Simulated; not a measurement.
## Single-point calculation of InSb (part 2 of 2)

InSb (slab, 10 atoms in the cell); DFT r2SCAN, scalar-relativistic, plane waves, PAW, spin-polarised; cutoff 500 eV, 8×6×1 k-mesh, Gaussian smearing of 0.1 eV, collinear spins. The structure derives from an entry of the Crystallography Open Database. It belongs to a series of runs on one base structure; here: spin: collinear.

Geometry of the input (Å; fractional positions):
```
4.6352  0.0000  0.0000
0.0000  6.5552  0.0000
0.0000  0.0000  24.2704
In 0.5000  0.5000  0.3090
Sb 0.0000  0.2500  0.3090
In 0.0000  0.0000  0.4045
Sb 0.5000  0.7500  0.4045
In 0.5000  0.5000  0.5000
Sb 0.0000  0.2500  0.5000
In 0.0000  0.0000  0.5955
Sb 0.5000  0.7500  0.5955
In 0.5000  0.5000  0.6910
Sb 0.0000  0.2500  0.6910
```

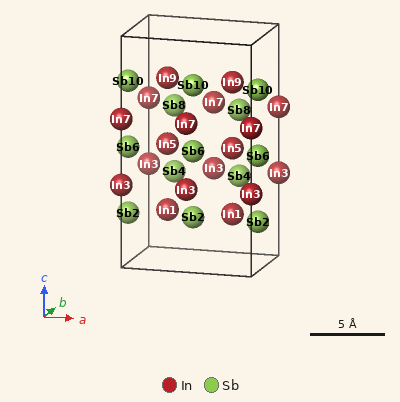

Fig. 1: The input geometry (spheres-only view of the 2 × 1 repeat of the cell, with the vacuum cut short, seen slightly off an axis; atoms are numbered from 1 in the order of the input). An atom can appear more than once, as a periodic image.

```
WARN: the starting moments were not kept: the SCF closed with an absolute magnetisation of 6.8e-5 μB, where they sum to 4 μB in size (4 sites). That is at most 0.1 of that sum. Measured as dr2_m measures the in/out step, that magnetisation stands 9.1e-11 eV from none, at or under the dr2_threshold of 1.0e-7 eV: it is no larger than a step whose dr2_m would equal this threshold. The system may hold no moment; this SCF shows only that its start led to no more than that. To try another start: raise the starting moments (crystal.atoms[].spin, magnetization.per_species, magnetization.initial_magnetization, or on a non-collinear deck that types none of these the spinor_matrix: blocks that start its atoms; where the total moment is fixed, keep their sum and leave initial_magnetization as it is; typed ones take the place of any that the run laid by itself, positive ones on a crystal's lanthanoids without a Hubbard term where scf.initial_density.shell_occupations: [] is typed) or, if the notice of its spin-set hold's release reads "site moments contracting" or "site moments show no strong build", lengthen the hold (scf.mixing.spin_hold: { on: { confirm: 4 } }). Each may lead to a state that holds a moment. A second SCF, from the converged charge density, with the starting moments and any scf.initial_density.shell_occupations laid on it anew, would have followed, and was not run: the deck does not ask for one (magnetization.retry_lost_moments is false, the default). To let it run, set magnetization.retry_lost_moments: true and run the deck again, where that key's refused combinations let it; where memory then withholds it, that run's warning says so.
this state was not tested for a lower state beside it, because the mixer in use, unlike msr1, does not test its closes by its own steps (another_mixer; see scf.mixing.algorithm and scf.lower_state_search)
SCF converged after 18 iterations
Magnetization: -0.0000 μB (70.0000 up, 70.0000 down)
Absolute magnetization: 0.0001 μB (∫|ρ↑−ρ↓|, with the PAW one-centre terms)
Spin contamination: 0.0000 ħ² per cell (⟨S²⟩ above its minimum at these occupations)
Per-site moments (μB) at R_I (Å): [(3.1684046999794566e-6, 1.1708669185413743), (-6.081007833070877e-6, 1.1708669185413743), (7.161403717449202e-7, 1.1708669185413743), (-1.2254343300689986e-6, 1.1708669185413743), (6.178938463414456e-7, 1.1708669190793084), (-2.424767389665448e-6, 1.1708669190793084), (6.297920747368398e-7, 1.170866918541374), (-1.1452330161588657e-6, 1.170866918541374), (2.9517035423060207e-6, 1.170866918541374), (-5.569314841095772e-6, 1.170866918541374)]
Free energy (F): -60554.191930 eV
Harris-Foulkes:  -60554.191930 eV  (|F-HF|=4.37e-10)
Internal energy: -60554.184457 eV  (E = F + TS)
E sigma→0 (E₀):  -60554.188194 eV
Entropy (-TS):   -0.007473 eV (-0.747 meV/atom)
Fermi energy:    0.846274 eV
Dipole field:    D = 0.000000 V/Å  (p = 0.000000 e·Å, saw-weighted, corrected)
Work function:   Φ+ = 4.5635 eV   Φ− = 4.5635 eV
Levels:          The Fermi level and band energies are counted from a zero that moves with the ramp; work functions are not
--- Per-component energies (eV) ---
  E_band       = -2267.522782
  E_kinetic    = 2239.127764
  E_local      = -82563.465080  (includes V_loc(G=0)·N_el)
  E_nonlocal   = 3654.497606
  E_hartree    = 39735.771835
  E_xc         = -1635.818031
  E_vxc        = -1040.771998  (∫ρ·V_xc dr)
  E_paw        = -43932.879027  (= ΣΔE_a)
  E_vpaw       = -4101.184656  (= ΣTr[D̂ρ^β])
  E_aug_tail   = 0.000035  (compensation charges beyond the density's cutoff)
  E_vtau       = 72.730354  (kinetic-family band-sum trace: ∫τ·v_τ [+ j·A + Jᵃ·Aᵃ] dr)
  E_efield     = 0.000000  (sawtooth field / dipole correction)
  E_vefield    = 0.000000  (∫n·V_field dr)
  E_ewald      = 21941.222525
  E_core_change = 7.357914  (= ΣΔE_core)
  E_smearing   = -0.007473  (= −TS)
  E_closure    = -0.000000  (closes the sum)
  Σ components = -60554.191930   (vs F -60554.191930, Δ=0.00e0)
--- Forces (eV/Å), atoms counted from 1 ---
  atom   1  In     0.00000000    -0.78272317     0.89794097
  atom   2  Sb     0.00000000     0.11800488    -1.06535617
  atom   3  In     0.00000000     0.33836334     0.18006735
  atom   4  Sb     0.00000000     0.49058801    -0.25621473
  atom   5  In     0.00000000    -0.37393670    -0.00000001
  atom   6  Sb     0.00000000     0.04547043    -0.00000014
  atom   7  In     0.00000000     0.33836333    -0.18006736
  atom   8  Sb     0.00000000     0.49058803     0.25621451
  atom   9  In     0.00000000    -0.78272317    -0.89794098
  atom  10  Sb     0.00000000     0.11800486     1.06535609
  max |Σ_I F_I| component: 4.67e-7 eV/Å
--- Stress (GPa, compression-positive) ---
       -0.383075       0.000000       0.000000
        0.000000      -0.417675      -0.000000
        0.000000      -0.000000       0.413894
  P = ⅓ Tr σ = -0.1290 GPa (-1.290 kbar)
--- Band table (eV; the first three rows and the last of 40) ---
  k-point 0 ↑: bands = ["-28.5492", "-28.5485", "-28.5384", "-28.5378", "-28.5301", "-28.5300", "-28.5182", "-28.5181", "-28.5094", "-28.5093", "-28.3753", "-28.3680", "-28.3605", "-28.3457", "-28.3428", "-28.0401", "-28.0401", "-28.0378", "-28.0378", "-27.9237", "-27.9237", "-27.9103", "-27.9103", "-27.8793", "-27.8793", "-14.4612", "-14.4604", "-14.4513", "-14.4500", "-14.3996", "-14.3996", "-14.3898", "-14.3885", "-14.3429", "-14.3214", "-14.3209", "-14.2996", "-14.2925", "-14.2915", "-14.2832", "-14.2273", "-14.2118", "-14.2017", "-14.1807", "-14.1623", "-14.1621", "-14.1226", "-14.1192", "-14.1088", "-14.1063", "-9.8955", "-9.3243", "-8.5339", "-8.0385", "-8.0229", "-5.0125", "-4.6082", "-3.7683", "-2.2260", "-1.9628", "-1.8892", "-1.2519", "-1.0900", "-0.7403", "-0.6071", "-0.1066", "-0.0520", "0.4869", "0.6844", "0.7449", "1.1434", "1.9309", "2.5728", "2.7746", "2.9239", "3.3218", "3.4909", "3.7400", "4.2359", "4.4269", "4.8697", "5.0480", "5.0905", "5.1532", "5.4083", "5.6666", "5.8452"]
  k-point 1 ↑: bands = ["-28.5492", "-28.5485", "-28.5384", "-28.5378", "-28.5301", "-28.5300", "-28.5182", "-28.5181", "-28.5094", "-28.5093", "-28.3753", "-28.3680", "-28.3605", "-28.3457", "-28.3428", "-28.0401", "-28.0401", "-28.0378", "-28.0378", "-27.9237", "-27.9237", "-27.9103", "-27.9103", "-27.8793", "-27.8793", "-14.4614", "-14.4604", "-14.4509", "-14.4498", "-14.3997", "-14.3997", "-14.3890", "-14.3884", "-14.3427", "-14.3210", "-14.3204", "-14.2997", "-14.2925", "-14.2915", "-14.2833", "-14.2290", "-14.2127", "-14.2023", "-14.1812", "-14.1626", "-14.1622", "-14.1224", "-14.1191", "-14.1087", "-14.1061", "-9.8155", "-9.2647", "-8.5430", "-8.2035", "-8.1334", "-4.7434", "-4.5508", "-3.9417", "-2.6143", "-1.7333", "-1.6226", "-1.1621", "-1.1123", "-0.7542", "-0.6760", "-0.0442", "0.1113", "0.3940", "0.5304", "0.7545", "1.3849", "1.6666", "2.5211", "2.6860", "2.8512", "3.2335", "3.3112", "3.8403", "4.5228", "4.7777", "4.7828", "4.9233", "5.0340", "5.4064", "5.5181", "5.6552", "5.7050"]
  k-point 2 ↑: bands = ["-28.5492", "-28.5485", "-28.5384", "-28.5378", "-28.5301", "-28.5300", "-28.5182", "-28.5181", "-28.5094", "-28.5093", "-28.3753", "-28.3680", "-28.3605", "-28.3457", "-28.3428", "-28.0401", "-28.0401", "-28.0378", "-28.0378", "-27.9237", "-27.9237", "-27.9103", "-27.9103", "-27.8793", "-27.8793", "-14.4616", "-14.4605", "-14.4501", "-14.4492", "-14.3997", "-14.3997", "-14.3881", "-14.3874", "-14.3424", "-14.3202", "-14.3192", "-14.2998", "-14.2925", "-14.2914", "-14.2836", "-14.2325", "-14.2145", "-14.2034", "-14.1824", "-14.1636", "-14.1621", "-14.1220", "-14.1190", "-14.1085", "-14.1058", "-9.5840", "-9.1065", "-8.7638", "-8.3897", "-8.3601", "-4.4120", "-4.3760", "-3.8861", "-3.1897", "-2.1107", "-1.1843", "-0.9039", "-0.9010", "-0.4996", "-0.3327", "-0.0770", "0.1086", "0.1612", "0.4012", "0.6156", "1.2615", "1.4103", "2.4914", "2.5906", "2.8330", "3.2030", "3.2882", "3.8683", "4.5824", "4.7957", "5.1066", "5.1225", "5.3664", "5.3920", "5.4491", "5.8338", "6.0251"]
  k-point 19 ↓: bands = ["-28.5484", "-28.5478", "-28.5382", "-28.5375", "-28.5306", "-28.5306", "-28.5187", "-28.5186", "-28.5083", "-28.5082", "-28.3760", "-28.3661", "-28.3606", "-28.3454", "-28.3432", "-28.0388", "-28.0388", "-28.0385", "-28.0385", "-27.9235", "-27.9235", "-27.9107", "-27.9107", "-27.8787", "-27.8787", "-14.4598", "-14.4578", "-14.4348", "-14.4344", "-14.4300", "-14.4300", "-14.3900", "-14.3883", "-14.3537", "-14.3072", "-14.3066", "-14.2941", "-14.2925", "-14.2923", "-14.2885", "-14.2000", "-14.1988", "-14.1953", "-14.1914", "-14.1889", "-14.1658", "-14.1303", "-14.1257", "-14.0992", "-14.0992", "-8.6850", "-8.4718", "-8.3619", "-7.8150", "-7.6856", "-4.9030", "-4.7612", "-4.7326", "-4.6269", "-4.5705", "-1.8455", "-1.7336", "-1.6608", "-1.6185", "-0.9577", "-0.8010", "-0.5800", "-0.5465", "0.1072", "0.7219", "0.7503", "1.5858", "2.8277", "3.3300", "3.8822", "4.4345", "4.5417", "4.8256", "4.8757", "4.9425", "5.3101", "5.3836", "5.4027", "5.7368", "6.0802", "6.3837", "6.5239"]
--- Löwdin populations: 10 sites ---
  site symbol       q [e]    m [muB]
     0     In     12.8012     0.0000
     1     Sb     15.1418    -0.0000
     2     In     13.0052     0.0000
     3     Sb     14.9506    -0.0000
     4     In     12.9802     0.0000
     5     Sb     14.9552    -0.0000
     6     In     13.0052     0.0000
     7     Sb     14.9506    -0.0000
     8     In     12.8012     0.0000
     9     Sb     15.1418    -0.0000
  spilling = 0.001907 (of n_electrons = 140.000000)
```

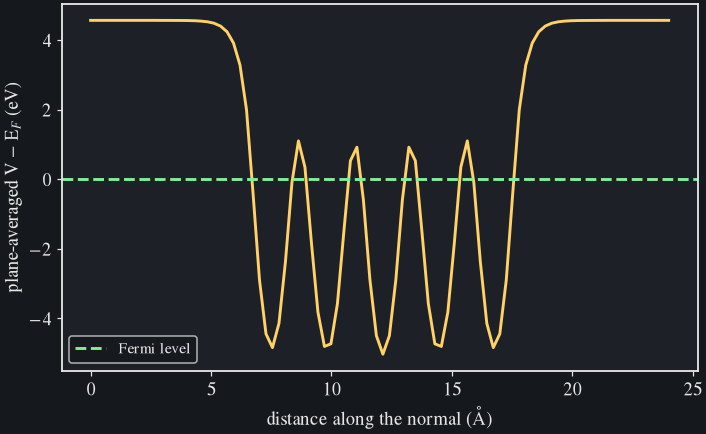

Fig. 2: Plane average of the electrostatic potential energy of an electron across the cell, from the Fermi level. The vacuum level lies 4.56 eV above the Fermi level.

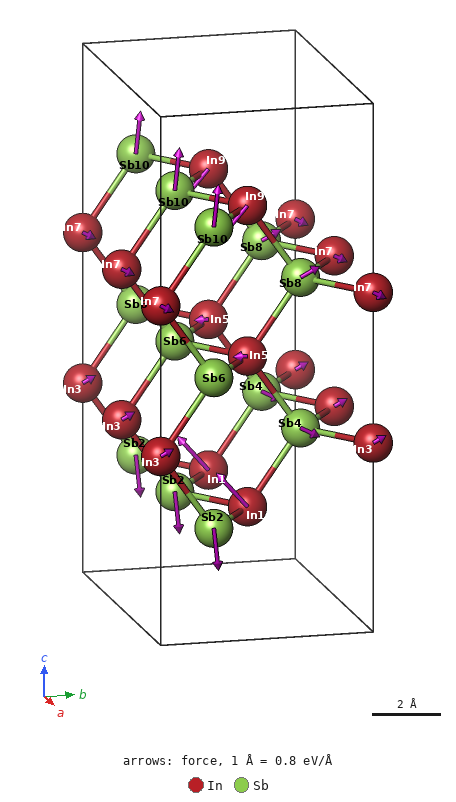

Fig. 3: Forces on the atoms as pink arrows (ball-and-stick view of the 2 × 1 repeat of the cell, with the vacuum cut short, seen slightly off an axis; atoms are numbered from 1 in the order of the input); the smallest are left out. The largest act on In1, In9 (1.19 eV/Å); Sb2, Sb10 (1.07 eV/Å); Sb4, Sb8 (0.55 eV/Å); In3, In7 (0.38 eV/Å), among others. The geometry is not a stationary point of this energy.

## Results in brief

| quantity | value |
| --- | --- |
| outcome | converged |
| electrons treated | 140 |
| free energy | −60554.1919 eV |
| work function, top face | 4.56 eV |
| work function, bottom face | 4.56 eV |
| Fermi energy | 0.846 eV |
| gap on the k-point mesh | none (metallic) |
| net moment of the cell | 0.00 μB |
| integrated absolute moment | 0.00 μB |
| work function (upper face) | 4.56 eV |
| largest force (length of the vector) | 1.191 eV/Å |
| wall time | 3.5 min (CPU time 7 min) |
| peak memory | 3.5 GiB |

## Remarks

The electronic state found may not be the lowest one. Warnings of the run: starting moments were lost or changed; no lower state was ruled out.

Hardware used: 2 threads of AMD EPYC 9R45 (Zen 5). The host was shared with other jobs. The program was a development build.
